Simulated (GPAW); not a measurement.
# SnTe (Fm-3m) in GPAW: a series of runs

One crystal, SnTe, is run at these levels: LDA, PBE; tasks: single point, electron localisation function.

Program: GPAW 26.7.0. These are calculated values, not measurements. Logs are shortened: lines on timing, memory, paths and dates and some standing lists are left out, and cuts for length are marked. The log counts tension as positive stress, the text compression.

**The experiment to reproduce.**

A printed reference work, textbook reports, for a bulk crystal of SnTe at 300 K: band gap 0.18 eV (direct).

How close the calculation comes is told below.

### Step 1. Starting point

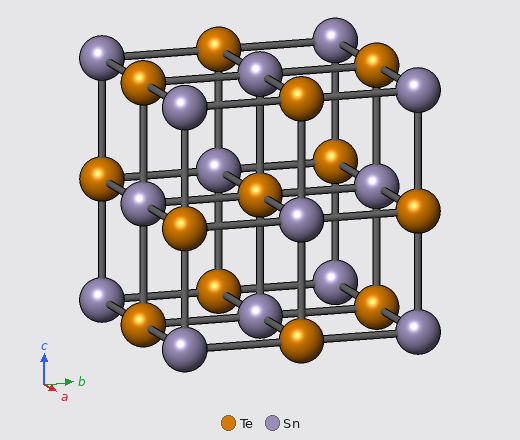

The structure, seen slightly off an axis (tellurium orange, tin purple).

### Step 2. Single point, LDA

run.py reads:

```python
from ase.dft.bandgap import bandgap
from ase.io import write
from ase.spacegroup import crystal
from ase.units import GPa
from gpaw import GPAW, PW

# Te 4b
# Sn 4a
atoms = crystal(['Te', 'Sn'],
                basis=[[0.5, 0.0, 0.0],
                       [0.0, 0.0, 0.0]],
                spacegroup=225, setting=1,  # Fm-3m
                cellpar=[6.3017, 6.3017, 6.3017, 90.0, 90.0, 90.0],
                primitive_cell=True)

calc = GPAW(mode=PW(450),
            xc='LDA',
            kpts={'size': (6, 6, 6), 'gamma': True},
            occupations={'name': 'fermi-dirac', 'width': 0.05},
            nbands=19,
            convergence={'density': 1e-05, 'energy': 1e-05},
            maxiter=80,
            txt='gpaw.txt')
atoms.calc = calc
energy = atoms.get_potential_energy()
forces = atoms.get_forces()
stress = atoms.get_stress()
calc.write('gs.gpw')
write('result.traj', atoms)
print(f'Energy: {energy:.6f} eV')
print('Forces (eV/A):')
print(forces.round(4))
print('Stress (GPa):', (stress / GPa).round(3))
print('Fermi level:', round(calc.get_fermi_level(), 4), 'eV')
print(f'Gap: {bandgap(calc)[0]:.4f} eV, direct: {bandgap(calc, direct=True)[0]:.4f} eV')
```

Potentials or basis: the program's PAW data sets (release 1.2.1) made for this functional, pw.

Command:

```bash
$ OMP_NUM_THREADS=1 python run.py
```

gpaw.txt:

```text
__  _  _
 | _ |_)|_||  |
 |__||  | ||/\| - 26.7.0

Input parameters:
  mode=PW(ecut=450.00000000000006),
  convergence={'density': 1e-05, 'energy': 1e-05},
  kpts=MonkhorstPack(size=(6, 6, 6), gamma=True),
  maxiter=80,
  nbands=19,
  occupations=Occupations(name='fermi-dirac', width=0.05),
  xc=XC(name='LDA')

Diagonalizing LCAO Hamiltonian
Converting LCAO to pw mode

                 Te

       Sn

Atoms  # Å, Bohr magnetons
|   | symbol |        x |        y |        z |    initial magnetic moments |
|---|--------|----------|----------|----------|-----------------------------|
| 0 |     Te | 3.150850 | 3.150850 | 3.150850 | ( 0.0000,  0.0000,  0.0000) |
| 1 |     Sn | 0.000000 | 0.000000 | 0.000000 | ( 0.0000,  0.0000,  0.0000) |

Unit cell  # Å
| periodic |        x |        y |        z |  lengths |    angles |
|----------|----------|----------|----------|----------|-----------|
|      yes | 0.000000 | 3.150850 | 3.150850 | 4.455975 | 60.000000 |
|      yes | 3.150850 | 0.000000 | 3.150850 | 4.455975 | 60.000000 |
|      yes | 3.150850 | 3.150850 | 0.000000 | 4.455975 | 60.000000 |

Number of symmetries: 48
Symmetry operations  # r_c * U_cc + t_c -> r_c
|    | kind |            matrix            |
|----|------|------------------------------|
|  0 |  σ   |  1, 0, 0,  1, 0,-1,  1,-1, 0 |
|  1 |  C2  |  1, 0, 0,  1,-1, 0,  1, 0,-1 |
|  2 |  E   |  1, 0, 0,  0, 1, 0,  0, 0, 1 |
|  3 |  σ   |  1, 0, 0,  0, 0, 1,  0, 1, 0 |
|  4 |  C4  |  1, 0,-1,  1, 0, 0,  1,-1, 0 |
|  5 |  S6  |  1, 0,-1,  1,-1, 0,  1, 0, 0 |
|  6 |  σ   |  1, 0,-1,  0, 1,-1,  0, 0,-1 |
|  7 |  C3  |  1, 0,-1,  0, 0,-1,  0, 1,-1 |
|  8 |  S6  |  1,-1, 0,  1, 0, 0,  1, 0,-1 |
|  9 |  C4  |  1,-1, 0,  1, 0,-1,  1, 0, 0 |
| 10 |  C3  |  1,-1, 0,  0,-1, 1,  0,-1, 0 |
| 11 |  σ   |  1,-1, 0,  0,-1, 0,  0,-1, 1 |
| 12 |  σ   |  0, 1, 0,  1, 0, 0,  0, 0, 1 |
| 13 |  C4  |  0, 1, 0,  0, 1,-1, -1, 1, 0 |
| 14 |  C3  |  0, 1, 0,  0, 0, 1,  1, 0, 0 |
| 15 |  S6  |  0, 1, 0, -1, 1, 0,  0, 1,-1 |
| 16 |  C2  |  0, 1,-1,  1, 0,-1,  0, 0,-1 |
| 17 |  σ   |  0, 1,-1,  0, 1, 0, -1, 1, 0 |
| 18 |  S4  |  0, 1,-1,  0, 0,-1,  1, 0,-1 |
| 19 |  C4  |  0, 1,-1, -1, 1, 0,  0, 1, 0 |
| 20 |  C3  |  0, 0, 1,  1, 0, 0,  0, 1, 0 |
| 21 |  σ   |  0, 0, 1,  0, 1, 0,  1, 0, 0 |
| 22 |  S6  |  0, 0, 1,  0,-1, 1, -1, 0, 1 |
| 23 |  C4  |  0, 0, 1, -1, 0, 1,  0,-1, 1 |
| 24 |  S4  |  0, 0,-1,  1, 0,-1,  0, 1,-1 |
| 25 |  C3  |  0, 0,-1,  0, 1,-1,  1, 0,-1 |
| 26 |  C2  |  0, 0,-1,  0,-1, 0, -1, 0, 0 |
| 27 |  S6  |  0, 0,-1, -1, 0, 0,  0,-1, 0 |
| 28 |  S4  |  0,-1, 1,  1,-1, 0,  0,-1, 0 |
| 29 |  C4  |  0,-1, 1,  0, 0, 1, -1, 0, 1 |
| 30 |  C2  |  0,-1, 1,  0,-1, 0,  1,-1, 0 |
| 31 |  σ   |  0,-1, 1, -1, 0, 1,  0, 0, 1 |
| 32 |  C3  |  0,-1, 0,  1,-1, 0,  0,-1, 1 |
| 33 |  S6  |  0,-1, 0,  0, 0,-1, -1, 0, 0 |
| 34 |  S4  |  0,-1, 0,  0,-1, 1,  1,-1, 0 |
| 35 |  C2  |  0,-1, 0, -1, 0, 0,  0, 0,-1 |
| 36 |  C2  | -1, 1, 0,  0, 1, 0,  0, 1,-1 |
| 37 |  S6  | -1, 1, 0,  0, 1,-1,  0, 1, 0 |
| 38 |  S4  | -1, 1, 0, -1, 0, 1, -1, 0, 0 |
| 39 |  C3  | -1, 1, 0, -1, 0, 0, -1, 0, 1 |
| 40 |  S6  | -1, 0, 1,  0, 0, 1,  0,-1, 1 |
| 41 |  C2  | -1, 0, 1,  0,-1, 1,  0, 0, 1 |
| 42 |  C3  | -1, 0, 1, -1, 1, 0, -1, 0, 0 |
| 43 |  S4  | -1, 0, 1, -1, 0, 0, -1, 1, 0 |
| 44 |  C2  | -1, 0, 0,  0, 0,-1,  0,-1, 0 |
| 45 |  i   | -1, 0, 0,  0,-1, 0,  0, 0,-1 |
| 46 |  σ   | -1, 0, 0, -1, 1, 0, -1, 0, 1 |
| 47 |  C2  | -1, 0, 0, -1, 0, 1, -1, 1, 0 |

BZ-sampling:
  Number of BZ points: 216
  Number of IBZ points: 16

  Monkhorst-Pack size: [6, 6, 6]
  Monkhorst-Pack shift: [0.08333333333333333, 0.08333333333333333, 0.08333333333333333]

K-points  # in reciprocal-cell coordinates
|     |                                coordinates |     weight |
|-----|--------------------------------------------|------------|
|   0 | (  0.00000000,   0.00000000,   0.00000000) | 0.00462963 |
|   1 | (  0.16666667,   0.16666667,   0.00000000) | 0.02777778 |
|   2 | (  0.16666667,   0.16666667,   0.16666667) | 0.03703704 |
|   3 | (  0.33333333,   0.16666667,   0.16666667) | 0.05555556 |
|   4 | (  0.33333333,   0.33333333,  -0.33333333) | 0.05555556 |
|   5 | (  0.33333333,   0.33333333,   0.00000000) | 0.02777778 |
|   6 | (  0.33333333,   0.33333333,   0.16666667) | 0.11111111 |
|   7 | (  0.33333333,   0.33333333,   0.33333333) | 0.03703704 |
|   8 | (  0.50000000,   0.33333333,  -0.33333333) | 0.11111111 |
|   9 | (  0.50000000,   0.33333333,  -0.16666667) | 0.05555556 |
| ... |                                            |            |
|  15 | (  0.50000000,   0.50000000,   0.50000000) | 0.01851852 |

Plane wave coefficients: 1380
Cutoff: 450.00000000000006 eV

Spin-components: 1 (collinear spins)
Bands:           19
Projectors:      11
Spin-degeneracy: 2
Datatype:        complex128

Density:
  Valence electrons: 20.0
  Components: 1
  Grid points: [24 24 24]
  Charge: 0.0  # |e|

Potential:
  Grid points: [24 24 24]

species:
  Te:
    name:    Tellurium
    Z:       52.0
    valence: 6
    core:    46
    charge:  0.0  # [|e|]
    compensation charges:
      type: gauss
      rc: 0.36  # [Å]
      lmax: 2
    cutoffs:
      filter: 2.09  # [Å]
      core: 3.17  # [Å]
    projectors
    | kind |    occ | energy [eV] | rcut [Å] |
    |------|--------|-------------|----------|
    |   5s |  2.000 |     -15.337 |    1.180 |
    |   5p |  4.000 |      -6.113 |    1.196 |
    |    s |        |      11.875 |    1.180 |
    |    p |        |      21.098 |    1.196 |
    |    d |        |       0.000 |    1.238 |

    Using partial waves for Te as LCAO basis

  Sn:
    name:    Tin
    Z:       50.0
    valence: 14
    core:    36
    charge:  0.0  # [|e|]
    compensation charges:
      type: gauss
      rc: 0.38  # [Å]
      lmax: 2
    cutoffs:
      filter: 2.23  # [Å]
      core: 2.35  # [Å]
    projectors
    | kind |    occ | energy [eV] | rcut [Å] |
    |------|--------|-------------|----------|
    |   5s |  2.000 |     -10.799 |    1.201 |
    |   5p |  2.000 |      -3.869 |    1.270 |
    |   4d | 10.000 |     -25.910 |    1.185 |
    |    s |        |      16.413 |    1.201 |
    |    p |        |      23.342 |    1.270 |
    |    d |        |       1.302 |    1.185 |

    Using partial waves for Sn as LCAO basis

Reference energy: -352503.082954  # eV

eigensolver:
  PPCG
  Converge bands: occupied
  niter=2

density mixing:
  MSR1-Mixer
  Pratt-step length: 0.05
  Maximum mixing coefficient: 0.75
  Old densities: 10
  SVD Regularization: 0.005
  Good broyden scale: 1.0
  Trust region scale: 1.0
  Backstep threshold: 4.0
  History deletion threshold: 6.0
  Fourier metric: weight=20.0, sigma=0.015

occupation numbers:
  Fermi-Dirac:
    width: 0.0500  # eV

poisson solver:
  ecut: 3600.0000000000005  # eV

xc functional:
  name: None

convergence criteria:
- Maximum integral of absolute [dens]ity change: 1e-05 electrons / valence electron
- Maximum [total energy] change in last 3 cyles: 1e-05 eV / valence electron
- Maximum integral of absolute [eigenst]ate change: 4e-08 eV^2 / valence electron
maximum number of iterations: 80

SCF iterations
|iter     | |      energy | eigst |  dens |
|---------|-|-------------|-------|-------|
|iter:   1| |   -9.134464 | -0.19 |       |
|iter:   2| |   -9.126583 | -2.39 | -1.49 |
|iter:   3| |   -9.084840 | -2.85 | -1.53 |
|iter:   4| |   -9.084210 | -4.36 | -2.13 |
|iter:   5| |   -9.084180 | -5.12 | -2.65 |
|iter:   6| |   -9.084182c| -6.54 | -3.35 |
|iter:   7| |   -9.084183c| -7.88c| -4.22 |
|iter:   8| |   -9.084183c| -7.99c| -4.79 |
|iter:   9| |   -9.084183c| -8.61c| -6.01c|

Converged in 9 steps
Energy contributions relative to reference atoms: (reference = -352503.082954)

Energy contributions:
  Kinetic:          11.483904
  Coulomb:         -11.938132
  Zero:              0.146997
  External:          0.000000
  Xc:               -8.775898
  Entropy:          -0.002106
  Spinorbit:         0.000000
  ----------------------------
  Free energy:      -9.085235
  Extrapolated:     -9.084183

dipole moment: (-21.527665, -21.527665, -21.527665)  # |e|*Ang

Fermi level: 6.121
Eigenvalues  # (at kpt = [0.000, 0.000, 0.000])
| band index |      eig [eV] | occ [0-2] |
|------------|---------------|-----------|
|          0 |       -15.631 |     2.000 |
|        ... |               |           |
|          2 |       -15.620 |     2.000 |
|          3 |       -15.620 |     2.000 |
|          4 |       -15.620 |     2.000 |
|          5 |        -6.703 |     2.000 |
|          6 |         1.292 |     2.000 |
|          7 |         3.999 |     2.000 |
[... 9 lines left out ...]
|         17 |        13.151 |     0.000 |
|         18 |        13.151 |     0.000 |

Gap: 0.113 eV
Transition (v -> c):
  (s=0, k=15, n=9, [0.50, 0.50, 0.50]) -> (s=0, k=15, n=10, [0.50, 0.50, 0.50])
No difference between direct/indirect transitions

Forces  # eV/Ang
|        x |       y |       z |
|----------|---------|---------|
| -0.00000 | 0.00000 | 0.00000 |  # Te   0
| -0.00000 | 0.00000 | 0.00000 |  # Sn   1

Stress tensor  # eV/Ang^3
|        x |        y |        z |
|----------|----------|----------|
| 0.016433 | 0.000000 | 0.000000 |
| 0.000000 | 0.016433 | 0.000000 |
| 0.000000 | 0.000000 | 0.016433 |

# Writing to gs.gpw (mode='')
```

Run time: 9.9 s. Hardware: 1 thread of Arm Neoverse V1, shared host; peak memory 0.14 GiB.

What came out:

```
Free energy            : -9.0852 eV
Pressure               : -2.6 GPa
Band gap on the k mesh : 0.11 eV, direct
```

Levels at points of the mesh, in eV from the valence-band top:
```csv
k point,band 8,band 9,band 10,band 11,band 12,band 13
"(0.00, 0.00, 0.00)",-2.07,-2.07,-2.07,3.34,3.34,3.34
"(0.50, 0.50, 0.00)",-5.50,-3.66,-3.66,2.27,4.90,4.90
"(0.50, 0.50, 0.50)",-1.71,-1.71,0.00,0.11,0.40,0.40
```

Caveat: the cutoff is short for stress and forces, so pressures can be off by a GPa or more; spin-orbit coupling is left out, which moves the levels of the heavy elements.

(Part 1 of 2 ends here.)
